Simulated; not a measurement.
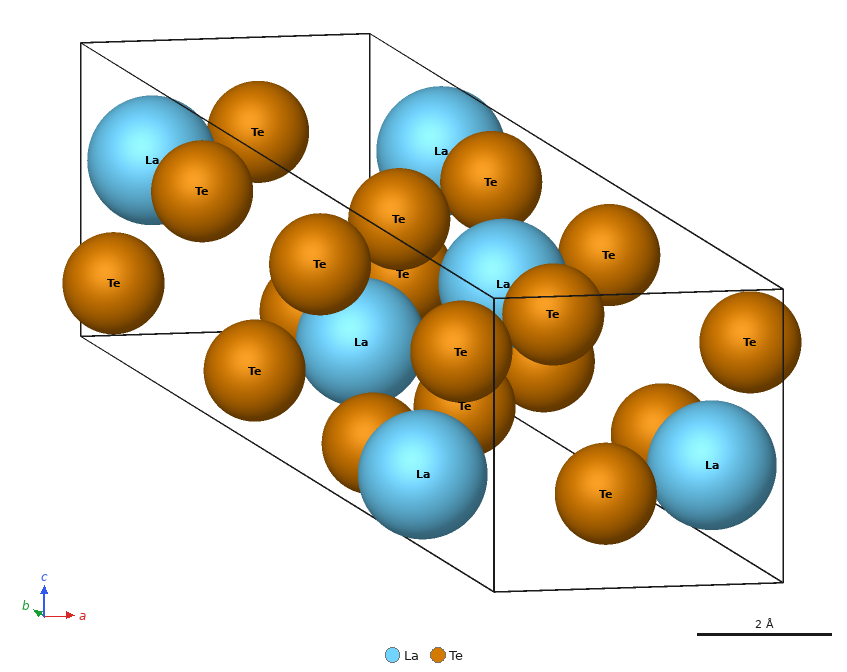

This spheres-only model is shown slightly off an axis. The conventional unit cell is drawn as a box.

LaTe$_{3}$, space group Cmcm (No. 63), a = 4.438 Å, b = 27.878 Å, c = 4.438 Å, α = 90.00°, β = 90.00°, γ = 90.00°. Its origin is a structure listed in the Materials Project. Earlier steps of the study may have refined or changed the cell and positions. A calculation with the program used it as input.

This one geometry was computed with an electronic-structure code (DFT, plane waves, PAW) at four levels of theory: PBEsol, r2SCAN, LDA and PBE with spin-orbit coupling.

Which level gives the highest pressure at this volume, and what does that say about its equilibrium volume?

Answer. Highest: r2SCAN (-0.1 GPa) and PBE with spin-orbit coupling (0.2 GPa), which points to the largest equilibrium volume. Lowest, with the smallest volume: LDA (-3.6 GPa). Levels within 0.5 GPa of each other can't be told apart.

How does the band gap change with the level of theory?

Answer. All levels give a metal.

Collect the results in a table.

Answer.
| level | cutoff (eV) | k-mesh of the run's cell | gap (eV) | pressure (GPa) |
| --- | --- | --- | --- | --- |
| PBEsol | 420 | 6×6×6 | metal | -2.4 |
| r2SCAN | 500 | 6×6×6 | metal | -0.1 |
| LDA | 420 | 6×6×6 | metal | -3.6 |
| PBE with spin-orbit coupling | 420 | 6×6×6 | metal | 0.2 |

Gaps are taken on the k-mesh or band path of each run.

Wall times with 8 atoms in the input: LDA single point, 16 s; PBEsol single point, 16 s; r2SCAN single point, 38 s; PBE single point with spin-orbit coupling, 4 min. They ran on 4 threads of AMD EPYC 7R43 (Zen 3). Launch command: `dft run input.yaml --threads 4 --pin off --max-ram 8192MiB --backend cpu --events-out ev --progress --plain --runs-dir out`. This isn't a like-for-like benchmark. The hosts were shared, so the times are rough. The program was a development build.
